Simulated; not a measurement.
System: Si, space group P6/mmm (No. 191), 1 atom in the cell.

```cif
data_structure
_symmetry_space_group_name_H-M 'P6/mmm'
_symmetry_Int_Tables_number 191
_cell_length_a 2.6205
_cell_length_b 2.6205
_cell_length_c 2.4664
_cell_angle_alpha 90.000
_cell_angle_beta 90.000
_cell_angle_gamma 120.000
_cell_volume 14.67
loop_
_atom_site_label
_atom_site_type_symbol
_atom_site_symmetry_multiplicity
_atom_site_Wyckoff_symbol
_atom_site_fract_x
_atom_site_fract_y
_atom_site_fract_z
_atom_site_occupancy
Si1 Si 1 a 0.00000 0.00000 0.00000 1
```

Method: revPBE, built-in PAW, no spin polarisation, no spin-orbit coupling, 12×12×11 k mesh, 420 eV cutoff, Fermi-Dirac smearing of 0.05 eV.

Predict the main features of the band structure. The path is Γ–M–K–Γ–A–L–H–A|L–M|K–H.

A metal: 2 bands cross the Fermi level along this path. Bands cross the Fermi level on Γ–M, M–K, K–Γ, Γ–A, A–L, H–A and L–M, and not on L–H and K–H. At H the nearest levels lie 0.77 eV below and 1.15 eV above the Fermi level.

The PAW data sets were made with another functional. The cell is at 4 GPa in this functional. This isn't the form of Si at room conditions, which is diamond.

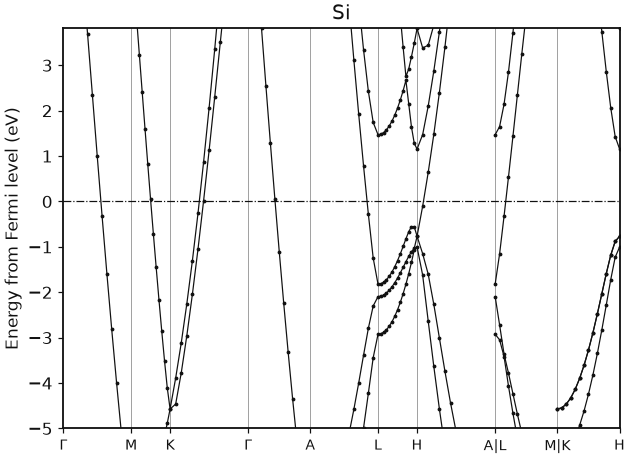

Band structure. Energies are counted from the Fermi level.

A run of the revPBE band structure behind this needed 0.98 s (wall time) on 2 threads of Arm Neoverse V1, with a peak memory of 0.25 GiB. Command: `dft run input.yaml --threads 2 --pin off --max-ram 5632MiB --backend cpu --events-out ev --progress --plain --runs-dir out`. The host was shared with other jobs. The program was a development build.
